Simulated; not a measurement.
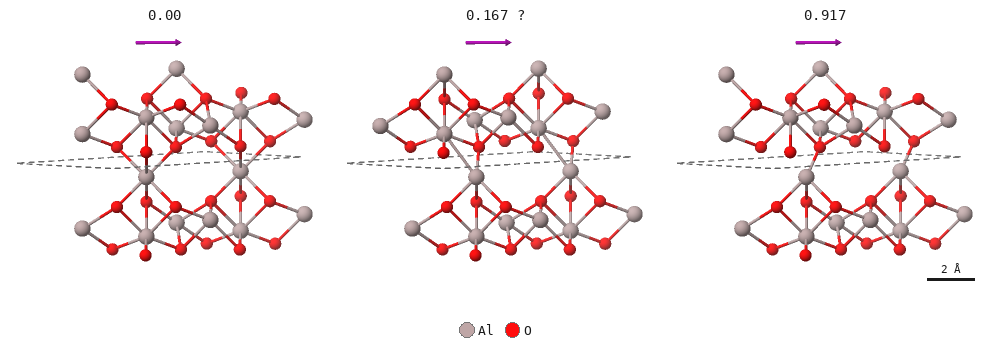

Energy scan for solid Al₂O₃ (R-3), in which the crystal above a cut along the (0 0 −1) plane of the conventional cell (between a plane of Al below and one of O above, 1.23 Å apart) is slid rigidly by fractions of an in-plane lattice vector 8.32 Å long (a generalised stacking fault). One cut stands in each cell, which starts 8.9 Å high; nothing is relaxed, and the dashed outline marks the cut, the arrow on top the direction of slip. The picture is a ball-and-stick view of the layers on both sides of the cut, seen from the side, nearly along the cut plane.

These are results of DFT r2SCAN, scalar-relativistic, plane waves, PAW, not measurements. Settings: plane-wave cutoff 500 eV; k-point mesh 6 × 6 × 3; occupations gaussian; smearing width 0.05 eV; no spin polarisation. Energies (free energies at the smearing named) are counted from the relaxed crystal.

| slip (fraction of the lattice vector) | γ (mJ/m²) |
| --- | --- |
| 0.0000 | 0 |
| 0.0833 | 1412 |
| 0.1667 | ? |
| 0.2500 | 4213 |
| 0.3333 | 4838 |
| 0.4167 | 4174 |
| 0.5000 | 3468 |
| 0.5833 | 2242 |
| 0.6667 | 1776 |
| 0.7500 | 2331 |
| 0.8333 | 3684 |
| 0.9167 | 1498 |

### One row is withheld. What is its energy?

A straight line between the two neighbours gives 2813 mJ/m². A cubic through the four nearest rows (0.0000, 0.0833, 0.2500, 0.3333) gives, with Lagrange weights, (−0.1667)(0) + (0.6664)(1412) + (0.6672)(4213) + (−0.1669)(4838) = 2944 mJ/m². The calculation gives 3714 mJ/m², so the cubic is 770 mJ/m² too low and the straight line 901 mJ/m² too low, as the curve bends downwards here. The cubic misses by much of the step between rows, so the curve changes faster here than four points can follow.

The whole profile:

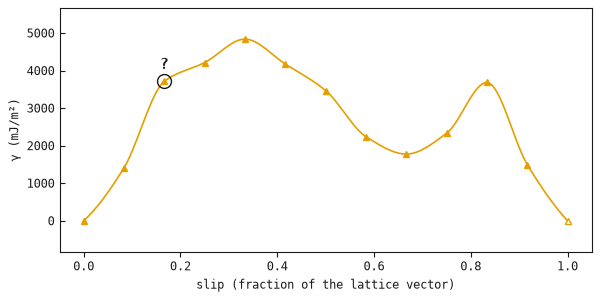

Run times: 12 of the runs behind this (r2SCAN single point; inputs of 20 atoms) took 40 to 70 s of wall time each (median 50 s), on 2 threads of Intel Xeon Platinum 8375C (Ice Lake). Launch command: `dft run input.yaml --threads 2 --pin off --max-ram 5120MiB --backend cpu --events-out ev --progress --plain --runs-dir out`. The hosts were shared with other jobs. The program was a development build.
